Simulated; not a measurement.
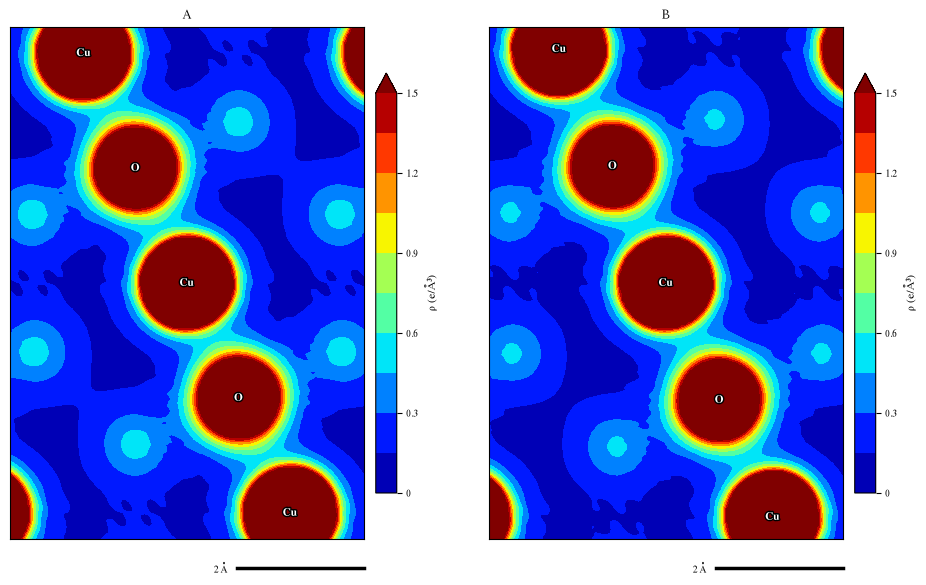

Cu$_{3}$O$_{2}$. The valence electron density of two cells that differ in size and shape, on the (101̄) plane of each (indices in the axes of the calculation cell), at one length scale and on one colour scale; one has 12.6 and the other 13.1 Å³ an atom.

Computed with DFT PBE, scalar-relativistic, plane waves, PAW.

The larger cell:

```
Cu O
1.0
    -2.03334    2.03334    3.96440
     2.03334   -2.03334    3.96440
     2.03334    2.03334   -3.96440
Cu O
3 2
Cartesian
  2.0333 0.0000 1.9822
  0.0000 2.0333 1.9822
  0.0000 0.0000 0.0000
  2.0333 0.0000 0.0000
  0.0000 2.0333 0.0000
```

The smaller cell: a = 4.864 Å, b = 4.864 Å, c = 4.864 Å, α = 131.63°, β = 131.63°, γ = 70.81°.

Which is the denser cell? Describe the effect of the change.

Panel A is the smaller cell, by 4 % in volume. From the larger cell to the smaller, one Cu–O contact goes from 2.03 to 1.99 Å, and the density at its midpoint from 0.52 to 0.57 e/Å³; the pressure goes from −12 to −9 GPa.

PAW datasets: the set soft_1.

Of two timed runs behind this (PBE single point; inputs of 5 atoms), the shorter needed 22 s of wall time and the longer 25 s, on 4 threads of Arm Neoverse V2. The hosts were shared, and the program was a development build.
